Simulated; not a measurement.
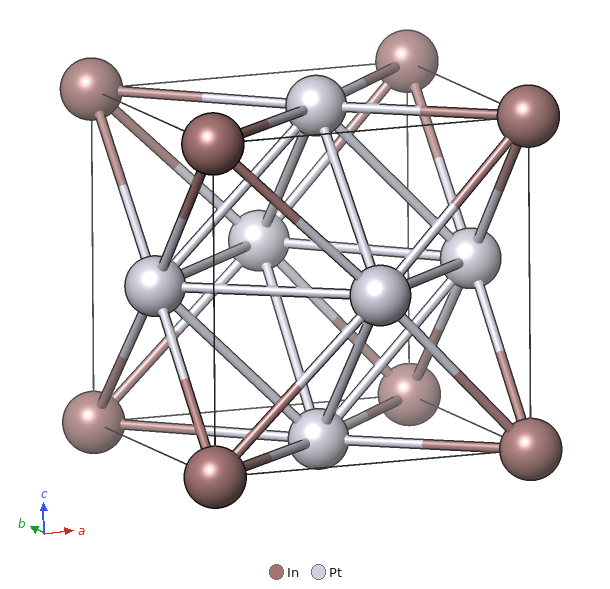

Ball-and-stick drawing of the structure, looking slightly off an axis. Thin lines show the unit cell, with boundary atoms drawn in all their periodic places.

The lattice constants are a = 4.127 Å, b = 4.103 Å, c = 4.115 Å, α = 88.90°, β = 88.89°, γ = 89.95°.

Bonding distances used: In–Pt up to 3.16 Å, Pt–Pt up to 3.12 Å (cut-off distances).

**What is the chemical formula?**

InPt₃. The cell holds 1 In, 3 Pt, counting shared atoms by their share.

**What is the topology of the bonding, in broad terms?**

The bonds build a three-dimensional framework.

**Which higher symmetry does the arrangement come close to?**

It is a distorted form of a primitive cubic structure, space group Pm-3m (No. 221) within 0.25 Å: Cu₃Au (L1₂) type.

The cell started as a structure as deposited in the Crystallography Open Database. The cell was then strained or its atoms displaced on purpose. It was set up as input for a calculation with the program.

The PBEsol single point behind this (4 atoms in its input) was stopped at its time limit after 3.8 min of wall time on one thread (processor not recorded). The command was `dft run input.yaml --threads 1 --pin off --max-ram 1331MiB --backend cpu --events-out ev --progress --plain --runs-dir out`. The program was a development build.
